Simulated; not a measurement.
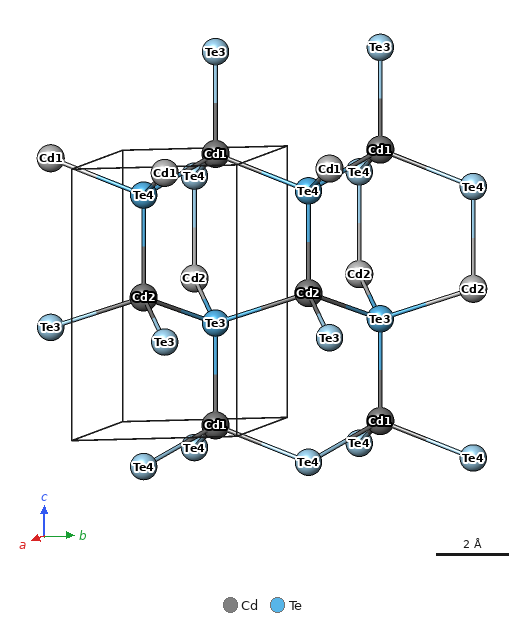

**Figure 1.** The structure as given in the input (ball-and-stick view of the cell of the calculation, repeated 1 × 2 × 1, seen slightly off an axis; neighbours outside the cell are drawn fainter; atoms are numbered from 1 in the order of the input).

**Run report: CdTe, band-structure calculation (part 1 of 2)**

- system: CdTe (P6₃mc, 4 atoms in the cell)
- method: DFT, r2SCAN, plane waves, PAW, no spin polarisation

The structure derives from a Materials Project entry. The geometry comes from this level: r2SCAN (a point of a series of strains). It belongs to a series of runs on one base structure; here: biaxial_xy strain +1.2%. Figures and captions count atoms from 1; the log counts them from 0 in places.

The program's output
```
scf.n_extra_bands = 5 over 36 filled bands (N_el = 72.0): the run solves 41 bands
Engine: dft, aarch64-unknown-linux-gnu
Pseudopotentials: kind: paw
Pseudopotential: Cd, paw, valence charge 20, recommended cutoff 500 eV (meta_gga), Cd.paw
Pseudopotential: Te, paw, valence charge 16, recommended cutoff 500 eV (meta_gga), Te.paw
Functional definition: r2SCAN
  parameter k0 = 0.174
  parameter k1 = 0.065
  parameter a1 = 4.9479
  exchange = r2scan_x(k0 = k0, k1 = k1, a1 = a1)
  correlation = r2scan_c
Crystal: 4 atoms, lattice volume = 144.770 Å³
Basis set: ecut = 500 eV, 3693 PW (Γ), exchange–correlation on 144×144×240 points (64 copies of the dense FFT grid, shifted against one another)
Bands: 41, of which v1, the nominal top of the filled ones, is band 36 counted from 1 (35 counted from 0)
Symmetry: 12 space group operations
Space group: P63mc (ITA 186), of the structure as read, at distance tolerance 5.3e-5 Å
k-points: 21 of 144 (time reversal used)
Non-local potential: Cd, projectors of the file, l = 0: 3, l = 1: 2, l = 2: 2, l = 3: 1
Non-local potential: Te, projectors of the file, l = 0: 2, l = 1: 2, l = 2: 2, l = 3: 2
PAW form: soft (Blöchl's): semilocal exchange-correlation on the pseudo side does not see the compensation charge
PAW frozen core: Cd, regenerated for the run's functional (the file was generated under x = pbe(κ = 0.804, μ = 0.2195149727645171), c = pbe(β = 0.06672455060314922))
PAW frozen core: Te, regenerated for the run's functional (the file was generated under x = pbe(κ = 0.804, μ = 0.2195149727645171), c = pbe(β = 0.06672455060314922))
PAW one-centre angular grid: Cd, 590 points (default); XC on 160 Gauss nodes
PAW one-centre angular grid: Te, 590 points (default); XC on 160 Gauss nodes
Initial density: superposition of atomic densities (neutral atoms: chi_scale 0, normalization atom), corrected by the library's trained network
Initial wavefunctions: pseudopotential atomic-orbital guess
Functional: x = r2scan, c = r2scan; τ floored in thin density (d = 2e-4 eV/Å³)
SCF iter   1: F=—  HF=-30528.240573 eV  |F-HF|=—  |Δ(HF+E_count)|=         —  Δρ=4.38e-3  dr2=1.65e-2  dr2_τ=2.14e-2  ethr=1.77e-3  ⟨swp⟩=5.0  Hψ=2733  notcnv=0  defer=60
preconditioner: auto → Resta (q_TF=auto, 2.428 Å⁻¹)  ε∞=3.9  [insulator: Δε(μ)=1.106 eV  Ē_g=10.829 eV  n_scr=34 (ndim 8)  ℏωp=18.5 eV  f_vac=0.205  ε∞_Penn≈3.9]
SCF iter   2: F=—  HF=-30528.251206 eV  |F-HF|=—  |Δ(HF+E_count)|=   1.06e-2  Δρ=2.41e-3  dr2=4.15e-3  dr2_τ=7.49e-4  ethr=2.30e-5  ⟨swp⟩=3.0  Hψ=1491  notcnv=0  defer=62
SCF iter   3: F=—  HF=-30528.253428 eV  |F-HF|=—  |Δ(HF+E_count)|=   2.22e-3  Δρ=5.90e-4  dr2=5.24e-4  dr2_τ=1.42e-5  ethr=5.76e-6  ⟨swp⟩=3.0  Hψ=1449  notcnv=0  defer=62
SCF iter   4: F=—  HF=-30528.253688 eV  |F-HF|=—  |Δ(HF+E_count)|=   2.60e-4  Δρ=1.38e-4  dr2=4.95e-5  dr2_τ=1.73e-6  ethr=7.28e-7  ⟨swp⟩=2.0  Hψ=1279  notcnv=0  defer=62
SCF iter   5: F=—  HF=-30528.253659 eV  |F-HF|=—  |Δ(HF+E_count)|=   2.86e-5  Δρ=5.67e-5  dr2=6.17e-6  dr2_τ=1.83e-7  ethr=6.88e-8  ⟨swp⟩=2.0  Hψ=1428  notcnv=0  defer=37
SCF iter   6: F=—  HF=-30528.253664 eV  |F-HF|=—  |Δ(HF+E_count)|=   4.54e-6  Δρ=1.21e-5  dr2=3.91e-7  dr2_τ=4.57e-9  ethr=8.57e-9  ⟨swp⟩=2.0  Hψ=1218  notcnv=0  defer=37
SCF iter   7: F=-30528.253664 eV  HF=-30528.253664 eV  |F-HF|=1.89e-10  |Δ(HF+E_count)|=   3.58e-7  Δρ=2.99e-6  dr2=1.21e-8  dr2_τ=3.83e-10  ethr=1.39e-10  ⟨swp⟩=16.6  Hψ=6672  notcnv=0
SCF 1 converged in 7 iterations: F = -30528.253664 eV  dr2 = 1.21e-8
  greatest PAW one-centre occupation: 1.001 electrons in one spin orbital (limit 2), on the Cd atom at site 1 (counted from 0), in its partial waves of l = 1
```

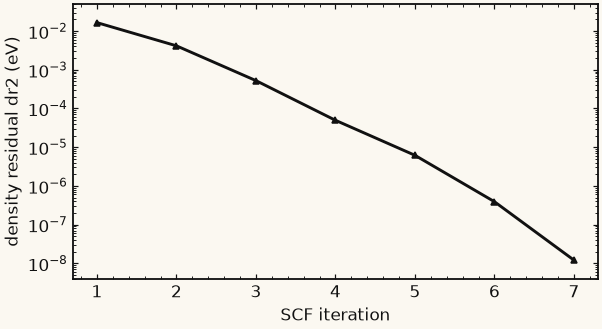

**Figure 2.** Convergence of the self-consistent field: density residual dr2 against the SCF iteration. The residual falls at every step.

```
NSCF: frozen V_eff on 6 k-points
SCF converged after 7 iterations
Free energy (F): -30528.253664 eV
Harris-Foulkes:  -30528.253664 eV  (|F-HF|=1.89e-10)
Internal energy: -30528.253664 eV  (E = F + TS)
E sigma→0 (E₀):  -30528.253664 eV
Fermi energy:    6.363059 eV
--- Per-component energies (eV) ---
  E_band       = -1704.260928
  E_kinetic    = 1369.533122
  E_local      = -11134.327337  (includes V_loc(G=0)·N_el)
  E_nonlocal   = -551.228467
  E_hartree    = 5592.221004
  E_xc         = -565.797786
  E_vxc        = -713.636724  (∫ρ·V_xc dr)
  E_paw        = -17586.277430  (= ΣΔE_a)
  E_vpaw       = -1907.459446  (= ΣTr[D̂ρ^β])
  E_aug_tail   = -0.000063  (compensation charges beyond the density's cutoff)
  E_vtau       = 48.415407  (kinetic-family band-sum trace: ∫τ·v_τ [+ j·A + Jᵃ·Aᵃ] dr)
  E_ewald      = -7651.816877
  E_core_change = -0.559830  (= ΣΔE_core)
  E_smearing   = -0.000000  (= −TS)
  E_closure    = -0.000000  (closes the sum)
  Σ components = -30528.253664   (vs F -30528.253664, Δ=0.00e0)
--- Forces (eV/Å), atoms counted from 1 ---
  atom   1  Cd     0.00000000    -0.00000000     0.00018781
  atom   2  Cd    -0.00000000     0.00000000     0.00018781
  atom   3  Te    -0.00000000    -0.00000000    -0.00019320
  atom   4  Te    -0.00000000     0.00000000    -0.00019320
  max |Σ_I F_I| component: 1.08e-5 eV/Å
--- Stress (GPa, compression-positive) ---
       -1.108340       0.000000       0.000000
        0.000000      -1.108340       0.000000
       -0.000000       0.000000      -0.637374
  P = ⅓ Tr σ = -0.9514 GPa (-9.514 kbar)
--- Band table (eV; the first three rows and the last of 21) ---
  k-point 0: bands = ["-98.4505", "-98.4504", "-58.6032", "-58.6031", "-58.6030", "-58.6030", "-58.6029", "-58.6029", "-30.2633", "-30.2633", "-30.2632", "-30.2632", "-30.2632", "-30.2632", "-30.2542", "-30.2542", "-30.2539", "-30.2539", "-4.8094", "-4.4527", "-2.0367", "-2.0326", "-2.0326", "-1.9902", "-1.9902", "-1.8214", "-1.8214", "-1.7932", "-1.7932", "-1.4591", "2.2523", "5.6247", "5.6247", "6.3568", "6.3631", "6.3631", "7.5137", "8.2945", "11.3494", "11.3494", "11.6991"]
  k-point 1: bands = ["-98.4505", "-98.4504", "-58.6032", "-58.6031", "-58.6030", "-58.6030", "-58.6029", "-58.6029", "-30.2632", "-30.2632", "-30.2632", "-30.2632", "-30.2632", "-30.2632", "-30.2541", "-30.2541", "-30.2539", "-30.2539", "-4.7546", "-4.5012", "-2.0274", "-2.0274", "-1.9975", "-1.9975", "-1.9935", "-1.8164", "-1.8164", "-1.7964", "-1.7964", "-1.6056", "2.7174", "5.2681", "5.7223", "5.7223", "6.2426", "6.2426", "8.3876", "8.4265", "11.4026", "11.4546", "11.4546"]
  k-point 2: bands = ["-98.4505", "-98.4505", "-58.6032", "-58.6032", "-58.6030", "-58.6030", "-58.6030", "-58.6030", "-30.2632", "-30.2632", "-30.2632", "-30.2632", "-30.2632", "-30.2632", "-30.2540", "-30.2540", "-30.2540", "-30.2540", "-4.6248", "-4.6248", "-2.0136", "-2.0136", "-2.0136", "-2.0136", "-1.8465", "-1.8465", "-1.8056", "-1.8056", "-1.8056", "-1.8056", "3.8501", "3.8501", "5.9713", "5.9713", "5.9713", "5.9713", "8.6989", "8.6989", "11.7806", "11.7806", "11.7806"]
  k-point 20: bands = ["-98.4504", "-98.4504", "-58.6032", "-58.6032", "-58.6030", "-58.6030", "-58.6030", "-58.6030", "-30.2633", "-30.2633", "-30.2632", "-30.2632", "-30.2628", "-30.2628", "-30.2540", "-30.2540", "-30.2540", "-30.2540", "-4.3754", "-4.3754", "-1.9480", "-1.9480", "-1.9391", "-1.9391", "-1.8216", "-1.8216", "-1.8175", "-1.8175", "-1.3417", "-1.3417", "2.3629", "2.3629", "4.0999", "4.0999", "5.3561", "5.3561", "9.6815", "9.6815", "11.7907", "11.7907", "12.2545"]
```

File bands.tsv
```
# k_distance	band_0	band_1	band_2	band_3	band_4	band_5	band_6	band_7	band_8	band_9	band_10	band_11	band_12	band_13	band_14	band_15	band_16	band_17	band_18	band_19	band_20	band_21	band_22	band_23	band_24	band_25	band_26	band_27	band_28	band_29	band_30	band_31	band_32	band_33	band_34	band_35	band_36	band_37	band_38	band_39	band_40
# fermi_ev = 6.363059
# lock_threshold_ev = 1e-6
# [0, 0, 0] at k_distance = 0.000000
# [0.5, 0, 0] at k_distance = 0.773296
# [0.3333333333, 0.3333333333, 0] at k_distance = 1.219759
# [0, 0, 0.5] at k_distance = 2.203809
# [0.5, 0, 0.5] at k_distance = 2.977106
# [0.3333333333, 0.3333333333, 0.5] at k_distance = 3.423568
# levels_relative_to = fermi_ev
# free_energy_ev = -30528.253664
# largest_residual_norms_ev = 5.264e-4 5.098e-4 3.495e-4 3.796e-4 3.239e-4 4.399e-4 3.560e-4 3.663e-4 3.864e-4 4.192e-4 4.391e-4 4.195e-4 4.037e-4 4.509e-4 3.938e-4 3.817e-4 3.980e-4 4.385e-4 1.010e-3 1.487e-3 6.944e-4 1.012e-3 1.001e-3 9.904e-4 9.871e-4 7.860e-4 8.868e-4 8.218e-4 1.082e-3 1.471e-3 1.900e-3 2.365e-3 1.030e-3 1.123e-3 1.145e-3 1.393e-3 1.216e-3 1.430e-3 1.610e-3 2.571e-3 2.172e-3
0.000000	-104.813521	-104.813505	-64.966249	-64.966187	-64.966017	-64.966017	-64.966006	-64.966006	-36.626312	-36.626312	-36.626281	-36.626281	-36.626276	-36.626231	-36.617259	-36.617259	-36.616911	-36.616911	-11.172441	-10.815779	-8.399800	-8.395649	-8.395649	-8.353245	-8.353245	-8.184493	-8.184493	-8.156276	-8.156276	-7.822187	-4.110726	-0.738366	-0.738366	-0.006227	0.000000	0.000000	1.150670	1.931415	4.986348	4.986348	5.335997
0.773296	-104.813507	-104.813491	-64.966224	-64.966206	-64.966057	-64.966050	-64.966027	-64.966015	-36.626620	-36.626497	-36.626062	-36.626015	-36.626012	-36.625890	-36.617217	-36.617111	-36.617052	-36.616722	-10.827104	-10.718432	-8.346712	-8.341284	-8.270345	-8.261458	-8.223873	-8.194843	-8.166806	-8.142381	-7.862014	-7.688208	-4.069694	-3.518793	-2.462754	-1.718768	-1.252085	-0.704031	2.765311	3.040323	4.475631	5.645891	6.001973
1.219759	-104.813499	-104.813499	-64.966214	-64.966214	-64.966045	-64.966045	-64.966044	-64.966030	-36.626335	-36.626335	-36.626247	-36.626201	-36.625953	-36.625953	-36.617226	-36.617020	-36.617020	-36.616809	-10.747240	-10.747240	-8.350519	-8.294850	-8.294850	-8.264755	-8.188116	-8.188116	-8.187272	-8.158046	-7.709481	-7.709481	-3.704519	-3.704519	-2.786166	-1.757402	-1.757402	-1.590229	3.791396	4.404453	4.404453	6.727431	6.796426
2.203809	-104.813511	-104.813511	-64.966219	-64.966219	-64.966011	-64.966011	-64.966011	-64.966011	-36.626296	-36.626296	-36.626296	-36.626296	-36.626253	-36.626253	-36.617085	-36.617085	-36.617085	-36.617085	-10.987832	-10.987832	-8.376633	-8.376633	-8.376633	-8.376633	-8.209516	-8.209516	-8.168630	-8.168630	-8.168630	-8.168630	-2.512977	-2.512977	-0.391809	-0.391809	-0.391809	-0.391809	2.335872	2.335872	5.417579	5.417579	5.417579
2.977106	-104.813510	-104.813510	-64.966219	-64.966219	-64.966053	-64.966053	-64.966022	-64.966022	-36.626598	-36.626598	-36.626037	-36.626037	-36.625915	-36.625915	-36.617136	-36.617136	-36.616919	-36.616919	-10.763996	-10.763996	-8.323301	-8.323301	-8.304191	-8.304191	-8.199953	-8.199953	-8.157608	-8.157608	-7.786237	-7.786237	-4.064752	-4.064752	-1.261051	-1.261051	-1.247740	-1.247740	2.642976	2.642976	4.244495	4.244495	7.162822
```

Time and hardware: the r2SCAN single point behind this (4 atoms in its input) took 9.7 s on 4 threads of Arm Neoverse V1, with a peak memory of 0.73 GiB. Command: `dft run input.yaml --threads 4 --pin off --max-ram 4608MiB --backend cpu --events-out ev --progress --plain --runs-dir out`. The host was shared, and the program was a development build.
